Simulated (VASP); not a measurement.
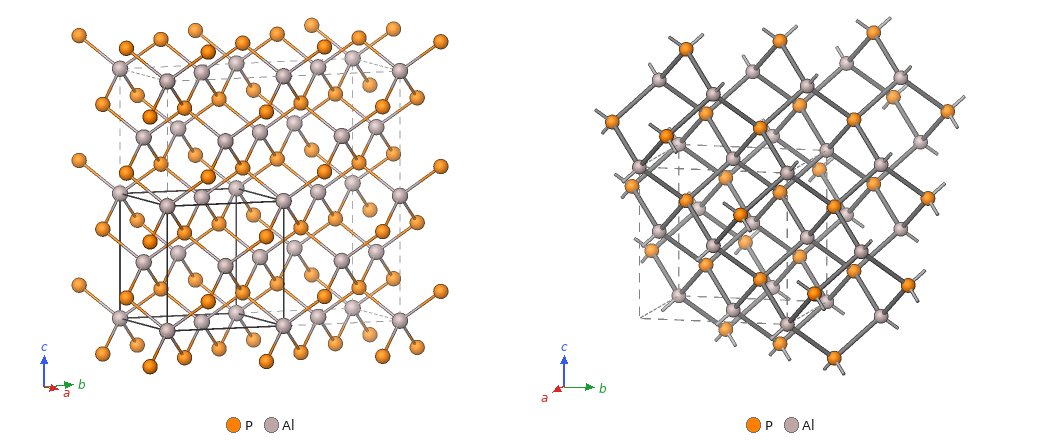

Left: the structure. Right: its underlying net. Nodes are coloured by element. Short stubs are edges that leave the cut-out.

The compound is AlP (space group F-43m, No. 216), taken as an entry of the Crystallography Open Database, as set up for an electronic-structure calculation.

Bonds are taken as Al–P below 2.7 Å; no other contact counts. Atoms with one bond or none are removed and atoms with two bonds are replaced by edges, until no such atom is left.

The result is a uninodal 4-connected, three-periodic net: P and Al are 4-connected nodes. It is the dia net, known from diamond, zinc blende and cristobalite. It is a single net, without interpenetration.

```
    node  links  point symbol             coordination sequence
P and Al      4           6^6  4 12 24 42 64 92 124 162 204 252
```

Run time: the PBEsol single point behind this (2 atoms in its input) took 7 s on one MPI rank of Intel Xeon Platinum 8559C (Emerald Rapids). Launch command: `mpirun -np 1 vasp_std > vasp.out`. The host was shared with other jobs.
